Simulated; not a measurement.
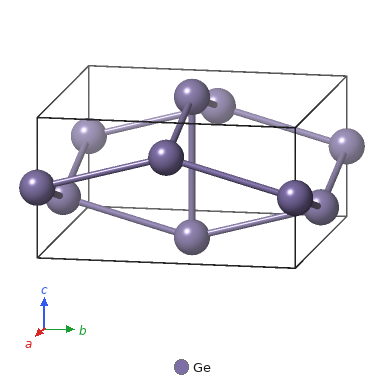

System: Ge, space group I4_1/amd (No. 141). The picture shows the conventional cell.

Structure:
```yaml
crystal:
  lattice:
    - [-2.56426, 2.56426, 1.39755]
    - [2.56426, -2.56426, 1.39755]
    - [2.56426, 2.56426, -1.39755]
  atoms:
    - { symbol: Ge, position: [0.25000, 0.75000, 0.50000] }
    - { symbol: Ge, position: [0.50000, 0.50000, 0.00000] }
```

Computed with an electronic-structure code: harmonic phonon frequencies at the zone centre with atoms at rest in the given cell, without the long-range term of polar modes, the three translations left out, imaginary frequencies are negative; plane waves with PAW datasets, Γ-centred k mesh. Level: PBEsol, no spin polarisation.

wave cutoff 420 eV; k mesh 16×16×16; occupations Fermi–Dirac; smearing width 0.15 eV; pressure 0 GPa; phonon method linear response.

What does the calculation give for the zone-centre optical phonon frequencies (the three acoustic modes are left out)?

No frequency is imaginary, so the structure is stable to these displacements (zone-boundary modes weren't tested here). The highest mode lies at 174.2 cm⁻¹. The optical modes lie at 70.8, 174.2 (×2) cm⁻¹.

```json
{"frequency (cm⁻¹)": "70.8"}
{"frequency (cm⁻¹)": "174.2"}
{"frequency (cm⁻¹)": "174.2"}
```

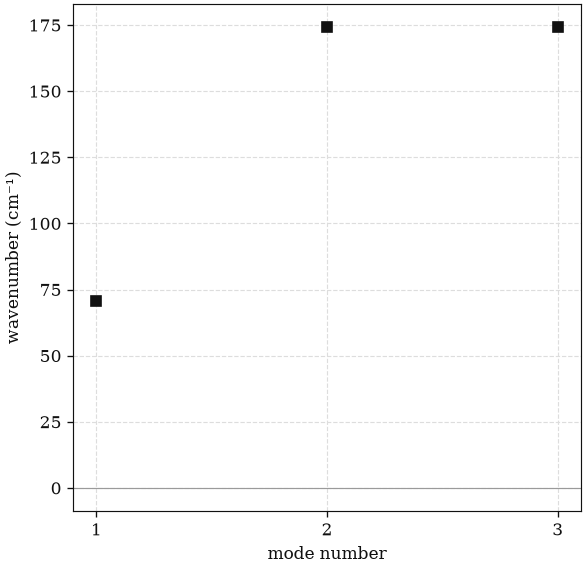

Keep in mind: metal sensitive to the k mesh.

Timing: the PBEsol phonon run behind this took 1.8 min of wall time on one thread of Arm Neoverse V2, with a peak memory of 1.5 GiB. The command was `dft run input.yaml --threads 1 --pin off --max-ram 4096MiB --backend cpu --events-out ev --progress --plain --runs-dir out`. The host was shared, and the program was a development build.
